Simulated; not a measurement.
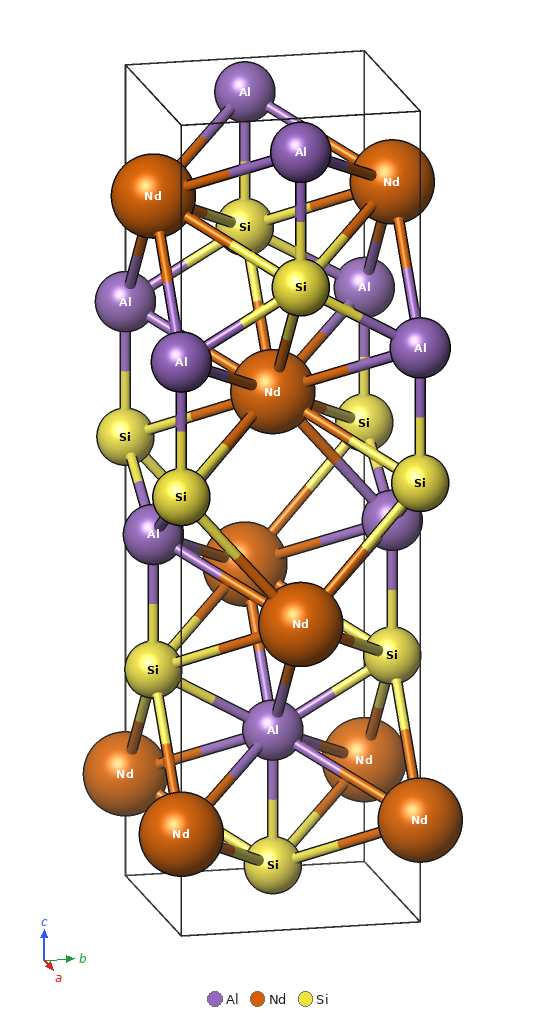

Drawn in the ball-and-stick manner and seen slightly off an axis. The lines enclose the conventional unit cell; boundary atoms appear with their images.

The box has a = 4.260 Å, b = 4.260 Å, c = 14.551 Å, α = 90.00°, β = 90.00°, γ = 90.00°.

> What ratio of elements does the structure have?

NdAlSi. The cell holds 4 Nd, 4 Al, 4 Si, counting shared atoms by their share.

> What is the Hermann-Mauguin symbol of the space group?

I4_1md (No. 109), with Al on 4a, Nd on 4a and Si on 4a.

> What does the coordination shell of Al look like?

Six Nd and three Si (about 3.2 Å to Nd, 2.4 Å to Si).

> To which atoms is each Nd bonded?

Six Al and six Si (about 3.2 Å to Al, 3.2 Å to Si).

> What is the topology of the bonding, in broad terms?

The bonds build a three-dimensional framework.

The structure comes from a structure listed in the Materials Project. Earlier steps of the study, as a rule a relaxation of our own, may have changed the cell and positions, so they can lie some per cent off the listed ones. It was set up as input for a calculation with the program.

The PBE single point behind this (6 atoms in its input) was stopped at its time limit after 5.4 min of wall time on 4 threads of Arm Neoverse V2, with a peak memory of 2.2 GiB. The host was shared, so the time is rough. The program was a development build.
